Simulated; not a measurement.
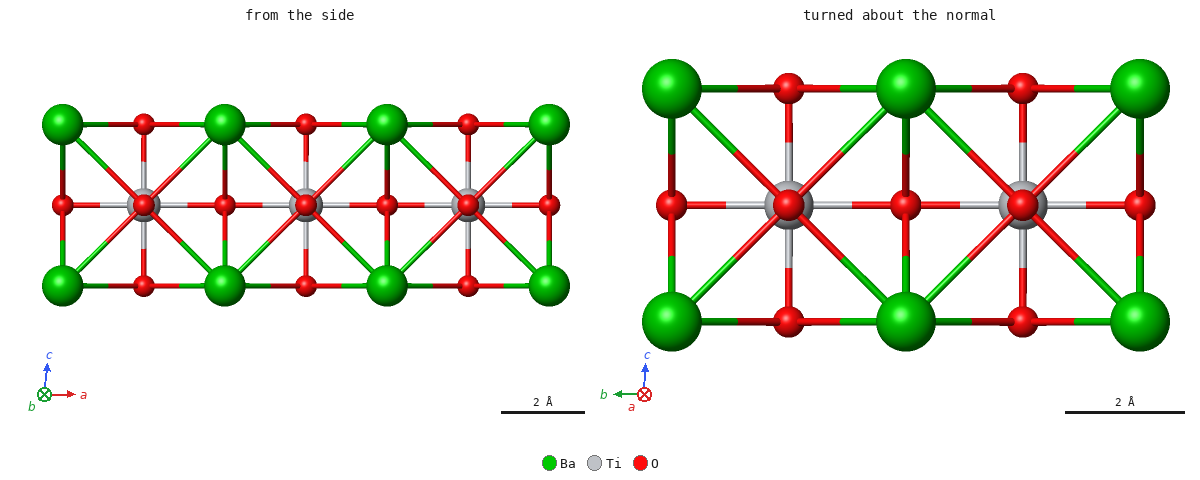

A ball-and-stick picture of a periodic sheet, seen from the side and turned about the normal. The surface normal points up in side views; the vacuum is left out. 3×1 cells are drawn in the plane, with atoms at the edges repeated.

The cell holds 4 Ba, 2 Ti, 8 O.

### How is each face terminated?

The top face ends in Ba and O, the bottom face in Ba and O. The two faces are alike.

### How thick is it?

About 3.9 Å from the lowest to the highest atom.

### Count the planes and say what each contains, starting at the top.

Three planes: BaO / TiO2 / BaO.

### Describe the bonded network.

The neighbours of Ba are eight O at about 2.8 Å. Each Ti has six O in an octahedral arrangement at about 2.0 Å. The contacts within bonding distance build Ba2TiO4 layers parallel to the surface.

The model was built from a structure listed in the Materials Project. The geometry was optimised with the program, DFT r2SCAN, scalar-relativistic, plane waves, PAW.

The r2SCAN cell relaxation behind this (14 atoms in its input) took 12 min of wall time on 2 threads of Intel Xeon at 2.7 GHz, with a peak memory of 1.5 GiB. The host was shared, and the program was a development build.
